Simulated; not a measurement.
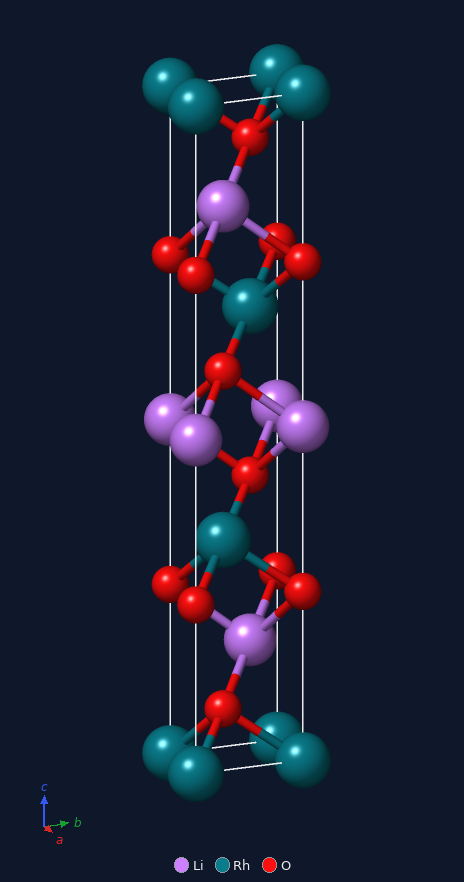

View slightly off an axis, drawn as a ball-and-stick model. The box is the conventional unit cell; atoms on or close to its faces, edges and corners are drawn wherever they repeat.

The lattice constants are a = 2.935 Å, b = 2.935 Å, c = 14.091 Å, α = 90.00°, β = 90.00°, γ = 120.00°.

Count the atoms and give the formula.

Answer. LiRhO2. The cell holds 3 Li, 3 Rh, 6 O, counting shared atoms by their share.

What kind of lattice is this?

Answer. Rhombohedral (trigonal R) lattice; the crystal system is trigonal.

Determine the space group.

Answer. R-3m (No. 166), with Li on 3b, Rh on 3a and O on 6c.

To which structure type does it belong?

Answer. Α-NaFeO₂ type.

Is the bonded network molecular, chain-like, layered or three-dimensional?

Answer. With all bonds counted the structure is a three-dimensional framework. Leaving out the bonds to Li, what remains is RhO2 layers parallel to (001).

The cell started as a structure listed in the Materials Project. The cell was then strained or its atoms displaced on purpose. A calculation with the program used it as input.

At this level of theory the cell isn't at rest (compressed, at 8 GPa), so its distances can differ from those at equilibrium, the more so the softer the solid.

The HSE06 single point behind this (4 atoms in its input) took 1.7 min (wall time) on 4 threads of Arm Neoverse N1, with a peak memory of 1.5 GiB. The command was `dft run input.yaml --threads 4 --pin off --max-ram 3686MiB --backend cpu --events-out ev --progress --plain --runs-dir out`. The host was shared, so the time is rough. The program was a development build.
